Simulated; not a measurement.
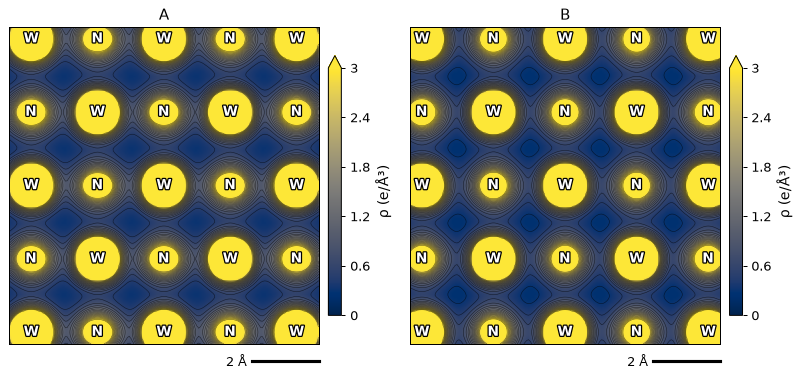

W3N4. The valence charge density (pseudo) of two cells that differ in size and shape, on the (010) plane of each (indices in the axes of the calculation cell), at one length scale and on one colour scale; one has 9.9 and the other 11.5 Å³ an atom.

Space group P4/mmm.

Theory: DFT PBEsol, scalar-relativistic, plane waves, PAW.

The larger cell:

```
CELL_PARAMETERS angstrom
4.28437 0.00000 0.00000
0.00000 4.28437 0.00000
0.00000 0.00000 4.38886
ATOMIC_POSITIONS crystal
W 0.50000 0.50000 0.00000
W 0.00000 0.50000 0.50000
W 0.50000 0.00000 0.50000
N 0.50000 0.50000 0.50000
N 0.50000 0.00000 0.00000
N 0.00000 0.50000 0.00000
N 0.00000 0.00000 0.50000
```

The smaller cell: a = 3.971 Å, b = 3.971 Å, c = 4.389 Å, α = 90.00°, β = 90.00°, γ = 90.00°.

> Which is the denser cell? Describe the effect of the change.

Panel A is the smaller cell, by 14 % in volume. From the larger cell to the smaller, W–N goes from 2.14 to 1.99 Å, and the density at its midpoint from 0.66 to 0.96 e/Å³; the pressure goes from −29 to 32 GPa.

Run times: of two timed runs behind this (PBEsol single point; inputs of 7 atoms), the shorter needed 4.1 s of wall time and the longer 4.9 s, on 2 threads of AMD EPYC 9R45 (Zen 5). The hosts were shared, and the program was a development build.
